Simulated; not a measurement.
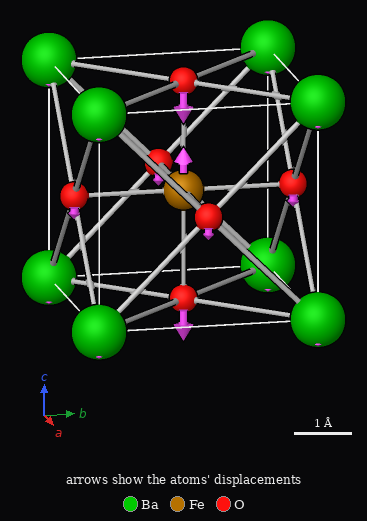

One vibrational mode of crystalline BaFeO$_{3}$ at the zone centre. Displacements are drawn as pink arrows; their common scale and sign are arbitrary. Style: ball-and-stick. Shown: the cell of the calculation, slightly off an axis.

These are results of DFT PBE, scalar-relativistic, plane waves, PAW, not measurements.

Input file:
```yaml
crystal:
  lattice:
    - [3.9485065007, 0.0, 0.0]
    - [0.0, 3.9485065007, 0.0]
    - [0.0, 0.0, 3.9485065007]
  atoms:
    - { symbol: Ba, position: [0.0, 0.0, 0.0] }
    - { symbol: Fe, position: [0.5, 0.5, 0.5], spin: 3.06 }
    - { symbol: O, position: [0.5, 0.5, 0.0], spin: 0.18 }
    - { symbol: O, position: [0.0, 0.5, 0.5], spin: 0.18 }
    - { symbol: O, position: [0.5, 0.0, 0.5], spin: 0.18 }
basis:
  ecutwfc: 420
kpoints:
  mp_grid: { grid: [10, 10, 10] }
hamiltonian:
  xc: pbe
scf:
  occupations: { method: gaussian, width: 0.2 }
output:
  eigenvalues: true
  populations: true
magnetization:
  spin_polarized: true
phonons:
  method: dfpt
  eigenvectors: true
  qmesh: [2, 2, 2]
  temperatures: { t_max: 1000, t_step: 100 }
  qpath:
    path:
      - [[0.0, 0.0, 0.0], [0.0, 0.5, 0.0], [0.5, 0.5, 0.0], [0.0, 0.0, 0.0], [0.5, 0.5, 0.5], [0.0, 0.5, 0.0]]
      - [[0.5, 0.5, 0.5], [0.5, 0.5, 0.0]]
    npoints: 8
```

Run as
```bash
dft run input.yaml --threads 1 --pin off --max-ram 2560MiB --backend cpu --events-out ev --progress --plain --runs-dir out
```

The frequencies depend somewhat on the k-mesh and the smearing.

**Give the symmetry, activity and frequency of this mode.**

This is the T₁u mode (triply degenerate; one member of the set is drawn) at 108 cm⁻¹, the lowest optical level, infrared-active by symmetry. All motion is along c; it stretches short Fe–O bonds (1.97 Å); the kinetic energy is shared as Fe 64 %, O 32 %, Ba 4 %. In this calculation the crystal has no gap, so free carriers would screen its infrared response.

The PBE phonon run behind this took 49 min of wall time on one thread of Intel Xeon at 2.7 GHz, with a peak memory of 1.9 GiB. The host was shared, and the program was a development build.
